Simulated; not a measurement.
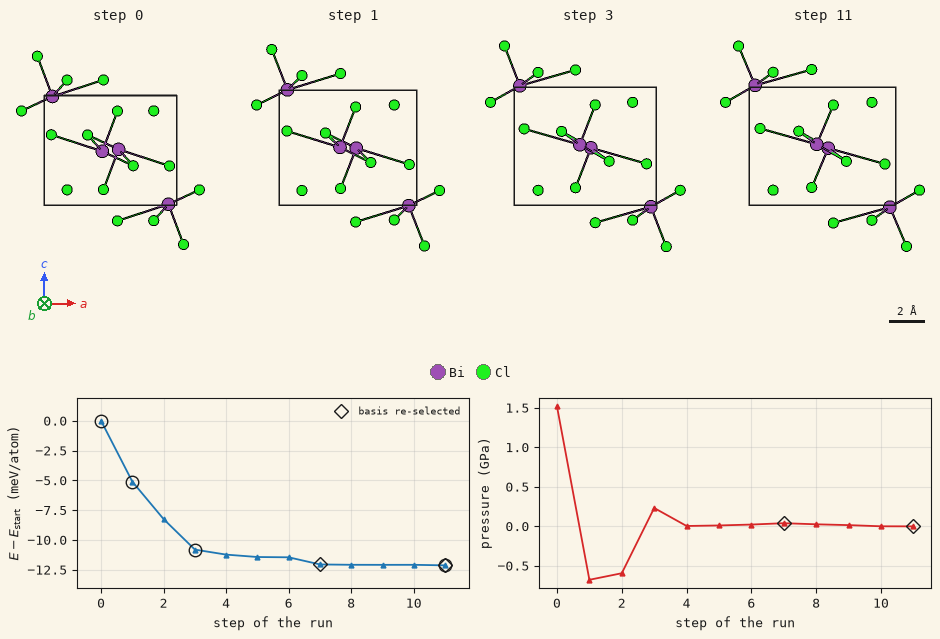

Frames of a relaxation of crystalline BiCl₃ (built on the database_62 type), marked on the history of the run. Style: ball-and-stick. Shown: the cell of the calculation, along the b axis.

Case: structure listed in a database for this formula (Pnma, No. 62).

These are results of DFT PBE, scalar-relativistic, plane waves, PAW, not measurements.

Input file:
```yaml
crystal:
  lattice:
    - [7.70941014, 0.0, 0.0]
    - [0.0, 8.87048265, 0.0]
    - [0.0, 0.0, 6.39857488]
  atoms:
    - { symbol: Bi, position: [0.56136593, 0.75, 0.50898753] }
    - { symbol: Bi, position: [0.43863407, 0.25, 0.49101247] }
    - { symbol: Bi, position: [0.06136593, 0.75, 0.99101247] }
    - { symbol: Bi, position: [0.93863407, 0.25, 0.00898753] }
    - { symbol: Cl, position: [0.32737975, 0.93833067, 0.64036762] }
    - { symbol: Cl, position: [0.67262025, 0.43833067, 0.35963238] }
    - { symbol: Cl, position: [0.82737975, 0.93833067, 0.85963238] }
    - { symbol: Cl, position: [0.17262025, 0.43833067, 0.14036762] }
    - { symbol: Cl, position: [0.05294394, 0.25, 0.64219702] }
    - { symbol: Cl, position: [0.94705606, 0.75, 0.35780298] }
    - { symbol: Cl, position: [0.55294394, 0.25, 0.85780298] }
    - { symbol: Cl, position: [0.44705606, 0.75, 0.14219702] }
    - { symbol: Cl, position: [0.17262025, 0.06166933, 0.14036762] }
    - { symbol: Cl, position: [0.82737975, 0.56166933, 0.85963238] }
    - { symbol: Cl, position: [0.67262025, 0.06166933, 0.35963238] }
    - { symbol: Cl, position: [0.32737975, 0.56166933, 0.64036762] }
basis:
  ecutwfc: 420
kpoints:
  mp_grid: { grid: [4, 4, 4] }
hamiltonian:
  xc: pbe
scf:
  occupations: { method: gaussian, width: 0.02 }
output:
  forces: true
  stress: true
  eigenvalues: true
relax:
  adjacent_minimum: "off"
  f_tol: 0.01
  max_steps: 80
  cell: { stress_tol: 0.05 }
```

Run as
```bash
dft run input.yaml --threads 1 --pin off --max-ram 2560MiB --backend cpu --events-out ev --progress --plain --runs-dir out
```

### What happens along the run?

The largest moves relative to the cell, 0.26 Å, are those of Bi1, Bi2, Bi3 and Bi4. Bi3 goes along [−1 0 1]. By element the largest moves are Bi 0.26 Å, Cl 0.19 Å. The drawn cell changes as follows: a 7.709 → 8.534 Å (+10.7 %), b 8.870 → 8.823 Å (−0.5 %), c 6.399 → 6.877 Å (+7.5 %); the volume changes by +18.3 %. Some distances before and after: Bi1–Cl10 3.127 → 3.428 Å, Bi1–Cl15 3.048 → 3.019 Å, Bi1–Cl12 2.507 → 2.486 Å, Bi1–Cl16 2.598 → 2.606 Å. Among the angles between lasting bonds that change: Cl7–Bi4–Cl9 78.8° → 84.4°, Cl7–Bi4–Cl8 151.6° → 155.6°. The space group stays Pnma (No. 62). Over 9 accepted moves (11 points after the start) the energy falls by 12.1 meV per atom. The largest force component goes from 0.15 to 0.0036 eV/Å. Pressure: 1.52 GPa at the start and 0.00 GPa at the end. At 2 points the geometry stayed and the basis and grid were re-selected for the new cell (energy shift of 0.6 meV per atom at most each time). Cost: 11 min on 1 thread of Intel(R) Xeon(R) 6975P-C (Granite Rapids), with other jobs on the host, peak memory 1.2 GiB. Energy changes below include the shifts from bases selected anew. From step 0 to 1: Cl atoms move most (0.11 Å), volume +11.8 %, energy −5.1 meV per atom. From step 1 to 3: Bi atoms move most (0.18 Å), volume +3.1 %, energy −5.7 meV per atom. From step 3 to 11: Cl atoms move most (0.04 Å), volume +2.7 %, energy −1.3 meV per atom.

```json
{"step": "0", "E − E(0), meV/atom": "0.00", "largest force component, eV/Å": "0.1454", "pressure, GPa": "1.52", "volume, Å³/atom": "27.348", "note": ""}
{"step": "1", "E − E(0), meV/atom": "-5.10", "largest force component, eV/Å": "0.2898", "pressure, GPa": "-0.68", "volume, Å³/atom": "30.570", "note": ""}
{"step": "2", "E − E(0), meV/atom": "-8.25", "largest force component, eV/Å": "0.2095", "pressure, GPa": "-0.59", "volume, Å³/atom": "30.642", "note": ""}
{"step": "3", "E − E(0), meV/atom": "-10.80", "largest force component, eV/Å": "0.1150", "pressure, GPa": "0.23", "volume, Å³/atom": "31.502", "note": ""}
{"step": "4", "E − E(0), meV/atom": "-11.22", "largest force component, eV/Å": "0.0341", "pressure, GPa": "0.00", "volume, Å³/atom": "31.507", "note": ""}
{"step": "5", "E − E(0), meV/atom": "-11.42", "largest force component, eV/Å": "0.0092", "pressure, GPa": "0.01", "volume, Å³/atom": "31.675", "note": ""}
{"step": "6", "E − E(0), meV/atom": "-11.45", "largest force component, eV/Å": "0.0075", "pressure, GPa": "0.02", "volume, Å³/atom": "31.824", "note": ""}
{"step": "7", "E − E(0), meV/atom": "-12.05", "largest force component, eV/Å": "0.0068", "pressure, GPa": "0.04", "volume, Å³/atom": "31.824", "note": "same geometry, new basis"}
{"step": "8", "E − E(0), meV/atom": "-12.08", "largest force component, eV/Å": "0.0031", "pressure, GPa": "0.03", "volume, Å³/atom": "32.031", "note": ""}
{"step": "9", "E − E(0), meV/atom": "-12.08", "largest force component, eV/Å": "0.0023", "pressure, GPa": "0.02", "volume, Å³/atom": "32.238", "note": ""}
{"step": "10", "E − E(0), meV/atom": "-12.08", "largest force component, eV/Å": "0.0036", "pressure, GPa": "0.00", "volume, Å³/atom": "32.362", "note": ""}
{"step": "11", "E − E(0), meV/atom": "-12.12", "largest force component, eV/Å": "0.0036", "pressure, GPa": "0.00", "volume, Å³/atom": "32.362", "note": "same geometry, new basis"}
```
